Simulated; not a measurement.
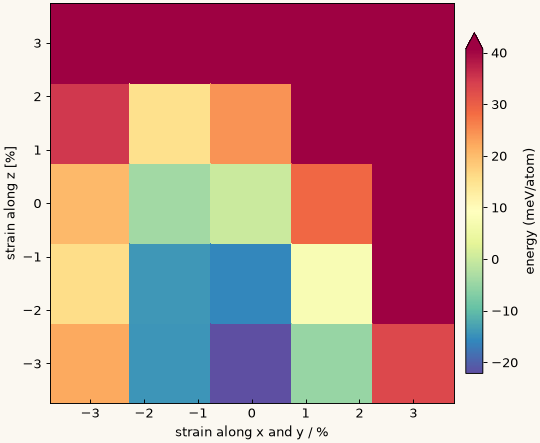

Energy landscape of Mo (P6/mmm, No. 191; 1 atom in the cell). The cell is strained homogeneously, by one strain along x and y and another along z, with fractional coordinates fixed (x along [1 0 0], z along [0 0 1] of the conventional cell). First axis: strain along x and y. Second axis: strain along z. The scan uses a 5 × 5 grid. Points are written as (first, second). Energies are in meV/atom, from the unstrained cell. The reference cell is the one listed in the database, not relaxed at this level. Theory: DFT LDA, scalar-relativistic, plane waves, PAW. Settings: cutoff 420 eV, k-mesh 18×18×18, gaussian smearing 0.15 eV, no spin polarisation.

Drawn: one coloured cell a grid point, one colour for all values above the top of the scale. 

Question: What does the map say about the system?

Answer: The lowest grid point is at (0.0 %, −3.0 %), −22 meV/atom from the unstrained cell. It lies at the edge of the scanned range, so the true minimum may lie outside. The highest grid point, (3.0 %, 3.0 %), lies 177 meV/atom above the lowest.

Grid values (meV/atom):

```tsv
strain along z ↓, strain along x and y →	−3.0	−1.5	0.0	1.5	3.0
3.0	58	43	57	95	154
1.5	35	15	24	58	113
0.0	20	−4	0	29	79
−1.5	16	−14	−16	7	52
−3.0	22	−15	−22	−5	33
```
